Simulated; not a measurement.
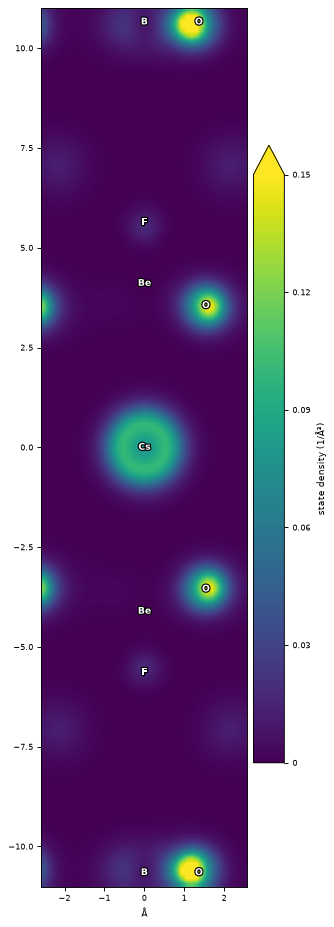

CsBe$_{2}$BO$_{3}$F$_{2}$. Density of the Kohn–Sham states from −18.5 to −17.9 eV about the valence-band maximum (a separate group of bands (semicore or deep states)), scaled to one electron a cell: a map on the (010) plane of the conventional cell.

Space group R32; the calculation finds a residual pressure of about −3 GPa at this fixed cell.

The calculation used DFT LDA, scalar-relativistic, plane waves, PAW.

In a PAW calculation such maps are meaningful between the atoms, not at the nuclei.

Input

```
crystal:
  lattice:
    - [-2.22875, 3.8603082374, 0.0]
    - [-4.4575, 0.0, 0.0]
    - [-2.22875, 1.2867694125, 7.1033333333]
  atoms:
    - { symbol: Cs, position: [0.0, 0.0, 0.0] }
    - { symbol: Be, position: [0.807266667, 0.807266667, 0.5782] }
    - { symbol: Be, position: [0.192733333, 0.192733333, 0.4218] }
    - { symbol: B, position: [0.5, 0.5, 0.5] }
    - { symbol: O, position: [0.1929, 0.8071, 0.5] }
    - { symbol: O, position: [0.5, 0.1929, 0.5] }
    - { symbol: O, position: [0.8071, 0.5, 0.5] }
    - { symbol: F, position: [0.735676667, 0.735676667, 0.79297] }
    - { symbol: F, position: [0.264323333, 0.264323333, 0.20703] }
basis:
  ecutwfc: 420
  fft_grid_basis: typed
kpoints:
  mp_grid: { grid: [9, 9, 8] }
hamiltonian:
  xc: lda
  pseudopotentials: { kind: paw }
scf:
  occupations: { method: gaussian, width: 0.05 }
  n_extra_bands: 9
output:
  forces: true
  stress: false
  eigenvalues: true
  bader: false
  write_density: false
  volumetric_format: npy
  band_densities:
    - { e_range: [-3.47, -2.86] }
    - { e_range: [2.86, 3.47] }
    - { e_range: [-9.19, -7.07] }
    - { e_range: [-7.07, -4.97] }
    - { e_range: [-9.2, -2.84] }
    - { e_range: [-19.96, -19.34] }
    - { e_range: [-21.36, -20.74] }
  dos:
    e_range: [-30, 8]
    de: 0.02
    method: { smearing: { sigma: 0.03, scheme: gaussian } }
    projected: { site_lists: { B: [B], Be: [Be], Cs: [Cs], F: [F], O: [O] } }
checkpoint:
  read: start.run
  write: ck
  compress: false
  write_wavefunctions: false
  write_every: 100000
```

Command:

```sh
dft run input.yaml --threads 2 --pin off --max-ram 4096MiB --backend cpu --events-out ev --progress --plain --runs-dir out
```

The picture shows the conventional cell (a = 4.46 Å, b = 4.46 Å, c = 21.31 Å, α = 90.00°, β = 90.00°, γ = 120.00°).

Describe these states.

Löwdin projections on the PAW files' atomic orbitals give Cs 5s (50 %), O 2s (35 %) and B 2s (10 %). In space (atomic cells sized by Bader volumes) the density divides as Cs about 50 %, O about 45 %, F little, B little and Be little. It nearly vanishes midway along the shortest Be–F contact. The group holds 4 electrons when full, in the cell of the calculation (9 atoms).

Cost of the run: 68 s on 2 threads of Arm Neoverse N1, with other jobs on the host, peak memory 0.77 GiB.
